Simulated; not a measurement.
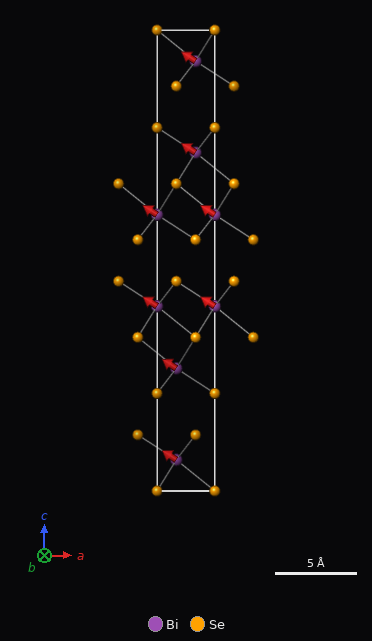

A crystal of Bi2Se3 (R-3m): the whole Bi sublattice is shifted rigidly, towards the nearest copy of atom 5 (Se) at 2.851 Å, all else fixed. The picture shows the reference cell. The red arrows give the direction of positive displacement. A ball-and-stick model of the conventional cell (3 times the calculation's cell), seen along the b axis. Lengths and directions refer to the drawn axes.

These are results of DFT PBE, scalar-relativistic, plane waves, PAW, not measurements. Set-up: plane-wave cutoff 420 eV; k-point mesh 12 × 12 × 12; occupations gaussian; smearing width 0.03 eV; no spin polarisation. Energies (free energies at the smearing named) are counted from the cell as listed in its source, which wasn't relaxed.

Input file:
```yaml
crystal:
  lattice:
    - [2.0714992968, 1.1959806766, 9.54533]
    - [-2.0714992968, 1.1959806766, 9.54533]
    - [0.0, -2.3919613533, 9.54533]
  atoms:
    - { symbol: Bi, position: [0.4008, 0.4008, 0.4008] }
    - { symbol: Bi, position: [0.5992, 0.5992, 0.5992] }
    - { symbol: Se, position: [0.0, 0.0, 0.0] }
    - { symbol: Se, position: [0.2117, 0.2117, 0.2117] }
    - { symbol: Se, position: [0.7883, 0.7883, 0.7883] }
basis:
  ecutwfc: 420
kpoints:
  mp_grid: { grid: [12, 12, 12] }
hamiltonian:
  xc: pbe
scf:
  occupations: { method: gaussian, width: 0.03 }
output:
  forces: true
  stress: true
  eigenvalues: true
```

Launched with:
```bash
dft run input.yaml --threads 1 --pin off --max-ram 2560MiB --backend cpu --events-out ev --progress --plain --runs-dir out
```

### What energies does the calculation give (the displacement: −0.100, −0.050, 0.000, 0.025, 0.075 Å)?

```tsv
displacement (Å)	E − E(ref) (meV/cell)
−0.100	38.4
−0.050	9.5
0.000	0.0
0.025	2.4
0.075	21.4
```

The lowest computed point lies at the displacement 0.00 Å (0.0 meV/cell). At the ends of the scan the energy is 38.4 meV/cell (−0.10 Å) and 21.4 meV/cell (0.075 Å). A fit over the points gives a curvature at zero of about 7.6 eV/Å² per cell. At the highest point the shortest interatomic distance is 2.75 Å, against 2.85 Å in the reference. The distortion takes the space group from R-3m to Cm.

As a plot:

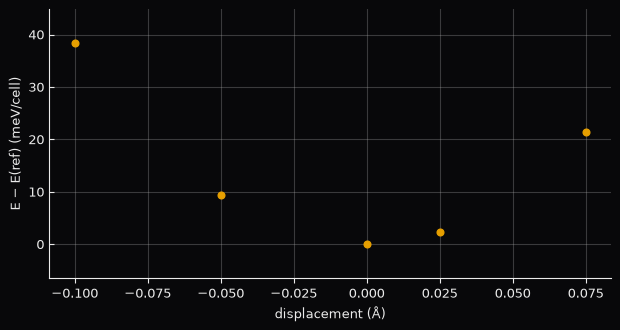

Time and hardware: 4 of the runs behind this (PBE single point; inputs of 5 atoms) needed 2 to 2.3 min of wall time each, on one thread of Intel Xeon 6975P-C (Granite Rapids). The hosts were shared, so the times are rough. The program was a development build.
